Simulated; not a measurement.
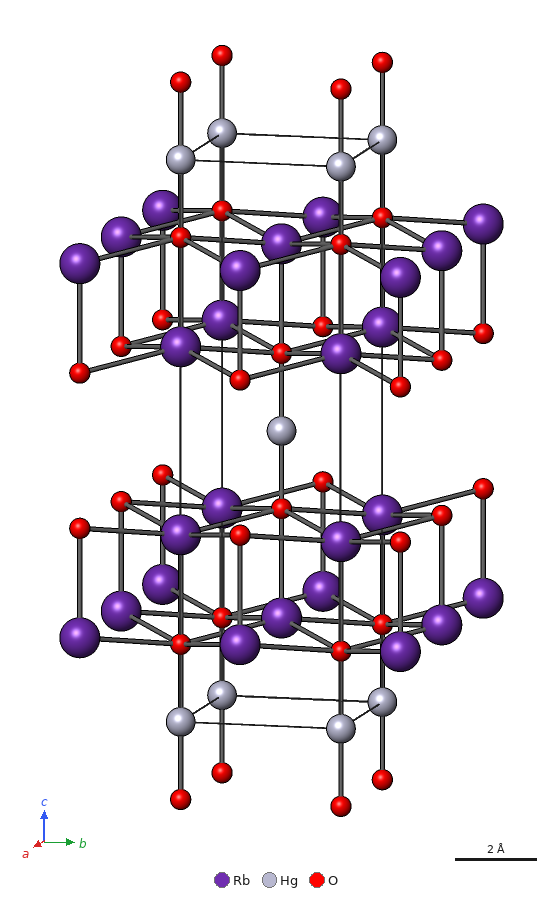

This ball-and-stick model is shown slightly off an axis. The lines enclose the conventional unit cell; boundary atoms appear with their images. The first bonded neighbours in the surrounding cells are also shown. Cell: a = 4.136 Å, b = 4.136 Å, c = 14.243 Å, α = 90.00°, β = 90.00°, γ = 90.00°.

Explain the picture.

The formula is Rb2HgO2. Its lattice is body-centred tetragonal, its space group I4/mmm (No. 139). It has 10 atoms to the cell (4 Rb, 2 Hg, 4 O). About every Rb there are five O in a distorted square pyramidal arrangement at about 2.8 to 3.0 Å. The neighbours of Hg are two O in a linear arrangement at about 2.0 Å. About every O there are five Rb and one Hg in a distorted octahedral arrangement (about 2.8 to 3.0 Å to Rb, 2.0 Å to Hg). With all bonds counted the structure is a three-dimensional framework. Leaving out the bonds to Rb, what remains is separate HgO2 groups.

Provenance: a structure as deposited in the Crystallography Open Database. Earlier steps of the study may have refined or changed the cell and positions. It was run through an electronic-structure code as a DFT input.
